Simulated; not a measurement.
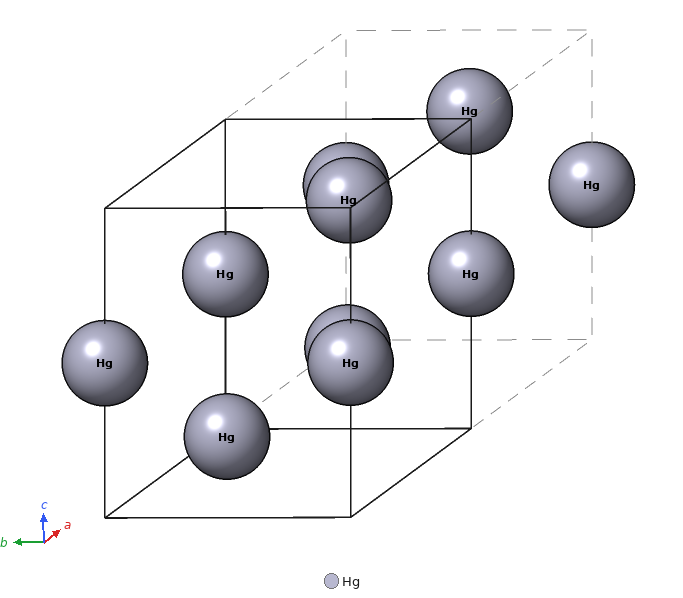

The crystal in a spheres-only representation, seen from a general direction. The structure is repeated 2×1×1 times; solid lines mark one drawn cell (a repeat of the simulation cell).

Hg, a = 4.24 Å, b = 4.22 Å, c = 5.87 Å, α = 89.98°, β = 90.64°, γ = 119.59°.

Method used: DFT PBEsol, scalar-relativistic, plane waves, PAW. It ran with E_cut = 420 eV, k-points about 0.17 Å⁻¹ apart, Gaussian smearing of 0.1 eV, no spin polarisation.

Question: What is the electronic character?

Answer: No gap: in this calculation bands cross the Fermi level.

Question: Which way would the volume go on relaxing?

Answer: The computed pressure is -3.6 GPa (stretched: it would shrink).

Origin of the cell: a structure listed in the Materials Project. The cell was then strained or its atoms displaced on purpose. It was run through an electronic-structure code as a DFT input.

Cost: the PBEsol single point behind this took 48 s of wall time on one thread (processor not recorded). The command was `dft run input.yaml --threads 1 --pin off --max-ram 1331MiB --backend cpu --events-out ev --progress --plain --runs-dir out`. The program was a development build.
